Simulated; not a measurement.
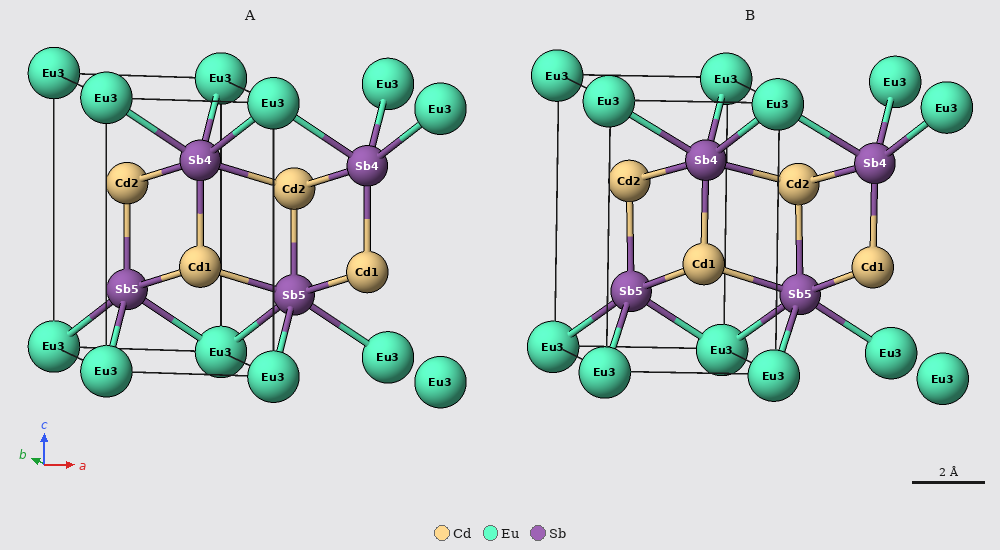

Two geometries of solid EuCd₂Sb₂ (built on the EuCd2Sb2-type type): one is the relaxed structure, the other was perturbed away from it. A ball-and-stick model of the cell of the calculation, repeated 2 × 1 × 1 with one cell outlined, seen slightly off an axis.

All numbers below come from an electronic-structure code, DFT PBE+U, scalar-relativistic, plane waves, PAW. Settings: plane-wave cutoff 420 eV; k-point mesh 6 × 6 × 4; occupations gaussian; smearing width 0.05 eV; U Eu 6.0 eV; collinear spin.

Which one is perturbed?

Answer. Structure B is the perturbed one. The cell is strained by +2.6 % along [3 2 1], −0.9 % along [1 −3 −1], −2.1 % along [2 3 −2] (volume −0.4 %) and atoms are displaced by up to 0.12 Å (root mean square over those that move 0.09 Å) relative to the cell: Cd2 0.12 Å roughly along [0 3 1], Eu3 0.09 Å roughly along [−2 −3 0], Sb5 0.09 Å roughly along [2 1 −2]. No relaxation follows. Near-neighbour distances before and after: Eu–Sb 3.355 → 3.201 to 3.448 Å, Cd–Sb 2.916 → 2.795 to 3.041 Å, Cd–Sb 3.012 → 2.949 to 3.111 Å. The space group (tolerance 0.01 Å) goes from P-3m1 (No. 164) to P1 (No. 1). Energy change: +21.7 meV per atom. The pressure goes from 0.0 to 0.2 GPa. The principal stresses (compression positive) are 0.9 GPa roughly along [1 2 −1], 0.5 GPa along [1 −3 −2], −0.7 GPa along [3 1 1]. The largest force is 0.61 eV/Å, on Cd2, along [0 −3 −1]. The forces mostly point back along the displacements (cosine −0.92). The absolute magnetisation per cell goes from 7.20 to 7.21 μB (net moment 7.00 and 6.99 μB). It is metallic before and after.

Wall-clock times with 5 atoms in the input: PBE+U fixed-volume relaxation, 33 s; PBE+U single point, 82 s. They ran on 4 threads of Arm Neoverse V2. Launch command: `dft run input.yaml --threads 4 --pin off --max-ram 7168MiB --backend cpu --events-out ev --progress --plain --runs-dir out`. This isn't a like-for-like benchmark. The hosts were shared, and the program was a development build.
